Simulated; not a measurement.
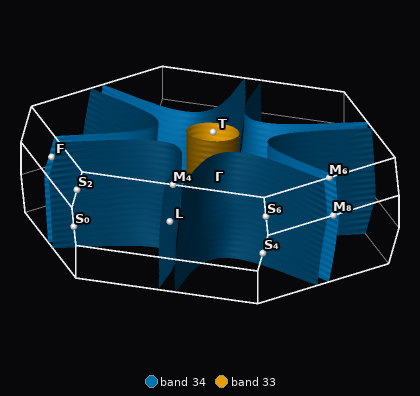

Constant-energy surfaces of Lu₂CCl₂ (R-3m), 0.20 eV below the valence-band maximum (one colour a band).

The calculation used DFT LDA, scalar-relativistic, plane waves, PAW; levels and slopes on a dense k mesh at the converged density. No spin polarisation. The levels come from a k mesh of 18×18×18 points. Cell and positions as given, without relaxation (residual pressure −5 GPa, largest force 0.3 eV/Å). The cell comes from a database of computed structures, not from a measurement.

Masses come from a second pass at points close to the extrema; at the energies drawn a band may no longer be parabolic.

Where are the valleys, how many are there, and what are their masses?

Band 34 forms the valence edge; band 33 meets it there. The surfaces also take in T and F, where this band lies 0.02 and 0.14 eV below its edge, so they needn't be separate pockets. Within this energy: one maximum at Γ, two bands meeting there, with masses of 0.35 and 2.23 mₑ along x, 0.35 and 2.23 mₑ along y and 8.80 mₑ along z; three equivalent maxima at L, 0.13 eV below the edge, nearly flat in one direction, with masses 0.20 and 7.08 mₑ across.

And the gap?

The gap is indirect, 0.81 eV at this level of theory (semilocal functionals give gaps that are too small, and can reorder valleys that lie close).

Where one band's surface lies inside another's, the outer one hides all or part of it.

Spin-orbit coupling, left out here, can change the gap, its kind, the place of the band edges and the masses, since the compound holds Lu. The mesh is coarse (steps of 0.11 Å⁻¹).

The run behind this (5 atoms in its input) took 2.8 min of wall time on 2 threads of Arm Neoverse N1, with a peak memory of 1.2 GiB. The command was `dft run input.yaml --threads 2 --pin off --max-ram 5120MiB --backend cpu --events-out ev --progress --plain --runs-dir out`. The host was shared with other jobs. The program was a development build.
